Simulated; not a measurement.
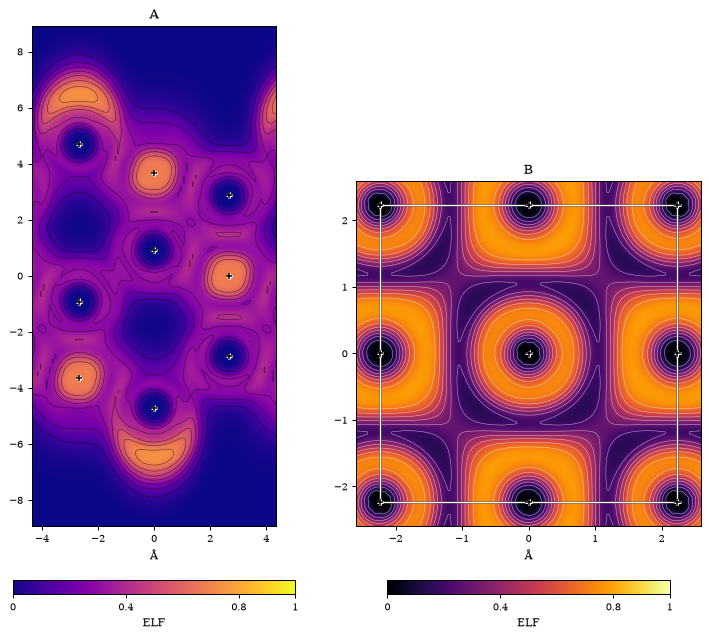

The ELF of 2 systems, each on a plane through atoms (crosses mark nuclei in the plane).

Computed with an electronic-structure code, DFT PBE, scalar-relativistic, plane waves, PAW.

System 1: TaC, the (001) plane of the conventional cell. Space group Fm-3m; computed without spin polarisation.

```yaml
crystal:
  lattice:
    - [4.47526, 0.00000, 0.00000]
    - [0.00000, 4.47526, 0.00000]
    - [0.00000, 0.00000, 4.47526]
  atoms:
    - { symbol: Ta, position: [0.00000, 0.00000, 0.00000] }
    - { symbol: Ta, position: [0.50000, 0.50000, 0.00000] }
    - { symbol: Ta, position: [0.50000, 0.00000, 0.50000] }
    - { symbol: Ta, position: [0.00000, 0.50000, 0.50000] }
    - { symbol: C, position: [0.50000, 0.00000, 0.00000] }
    - { symbol: C, position: [0.00000, 0.50000, 0.00000] }
    - { symbol: C, position: [0.00000, 0.00000, 0.50000] }
    - { symbol: C, position: [0.50000, 0.50000, 0.50000] }
```

System 2: Sn$_{2}$Pt (slab), the (110) plane of the calculation cell, a cut from vacuum to vacuum. 

> Which map belongs to which system?

Panel A is system 2, Sn$_{2}$Pt: the plane holds Sn and Pt. Sn–Pt (2.73 Å): the ELF is about 0.40 at the midpoint. Panel B is system 1, TaC: the plane holds Ta and C. Ta–C (2.24 Å): the ELF peaks at about 0.75 in the valence shell of C, 0.7 Å from its nucleus, and is about 0.25 at the midpoint.

Wall-clock times: PBE cell relaxation (2 atoms), 3.9 s on 2 threads of Intel Xeon 6975P-C (Granite Rapids); PBE relaxation (9 atoms), 2.8 min on 4 threads of Intel Xeon at 2.5 GHz (Skylake/Cascade Lake). The times give a sense of scale, and aren't a controlled comparison. The hosts were shared, so the times are rough. The program was a development build.
